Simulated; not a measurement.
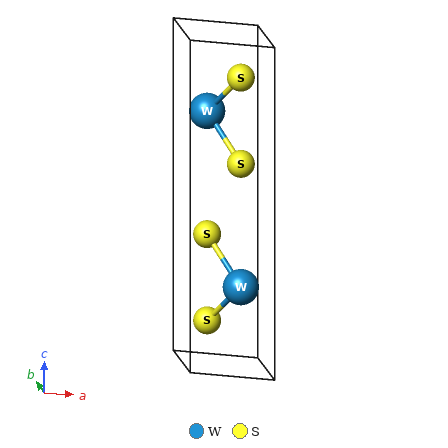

System: substitution (removed S, added Se) in WS₂. The picture shows the cell.

Structure:
```yaml
crystal:
  lattice:
    - [3.15410, 0.00000, 0.00000]
    - [-1.57710, 2.73160, 0.00000]
    - [0.00000, 0.00000, 12.14500]
  atoms:
    - { symbol: W, position: [0.33333, 0.66667, 0.75020] }
    - { symbol: W, position: [0.66667, 0.33333, 0.24980] }
    - { symbol: S, position: [0.33333, 0.66667, 0.12010] }
    - { symbol: S, position: [0.66667, 0.33333, 0.62050] }
    - { symbol: S, position: [0.33333, 0.66667, 0.37950] }
    - { symbol: S, position: [0.66667, 0.33333, 0.87990] }
```

Computed with an electronic-structure code: charge states of a point defect in a periodic supercell, each relaxed, energies over the elements' standard states with the Fermi level at the host's valence band top, point-charge and potential alignment terms added, no band filling term, levels over that top; plane waves with PAW datasets; energies extrapolated to zero smearing. Level: PBE with D3(BJ), allowed.

```json
{"setting": "host atoms in supercell", "value": "42"}
{"setting": "wave cutoff", "value": "420 eV"}
{"setting": "k mesh", "value": "2×2×2"}
{"setting": "occupations", "value": "Gaussian"}
{"setting": "smearing width", "value": "0.01 eV"}
{"setting": "k shift", "value": "(0, 0, 0) (mesh steps)"}
{"setting": "start displacement", "value": "0 Å"}
{"setting": "defect kind", "value": "substitution"}
{"setting": "removed element", "value": "S"}
{"setting": "added element", "value": "Se"}
{"setting": "defect place", "value": "(0.3333, 0.6667, 0.1201) (fraction of the host cell vector)"}
{"setting": "host gap", "value": "0.884 eV"}
{"setting": "static dielectric xx yy zz", "value": "(14.17, 14.17, 6.65)"}
```

What does the calculation give for the formation energy of each charge state against the Fermi level?

Charge 0 is the lowest at every Fermi level in the gap, so no transition level lies inside it. The lowest state is 0 at the valence band top, 0 at mid-gap and 0 at the conduction band bottom, 0.88 eV higher. With the Fermi level at mid-gap the formation energy is 0.5 eV against the elements' standard states.

| charge | formation energy with the Fermi level at the valence band top (eV) |
| --- | --- |
| +1 | 0.85 |
| 0 | 0.49 |
| −1 | 1.68 |

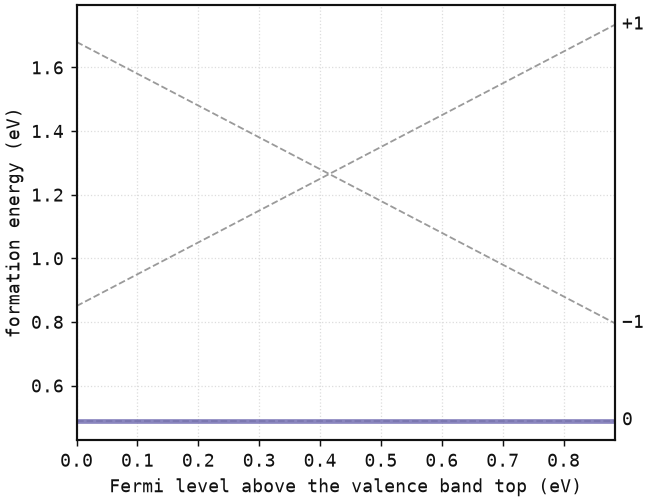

The thick line follows the lowest charge state; the axis spans the host's computed gap.

Caveats: charged cell in a neutralising background; coarse k mesh; fractional moment from partly filled bands; narrow smearing for a metal; potential alignment in doubt; small supercell; starting moments lost; symmetry that the supercell leaves at the site kept.

Wall times with 42 atoms in the input: PBE+D3(BJ) single point, 20 s on 4 threads of Arm Neoverse V1; PBE+D3(BJ) relaxation (3 runs), 86 s to 4.7 min each on 4 threads of Arm Neoverse V2. Launch command of the longest: `dft run input.yaml --threads 4 --pin off --max-ram 10240MiB --backend cpu --events-out ev --progress --plain --runs-dir out`. This isn't a like-for-like benchmark. The machines were shared, so the times are rough. The program was a development build.
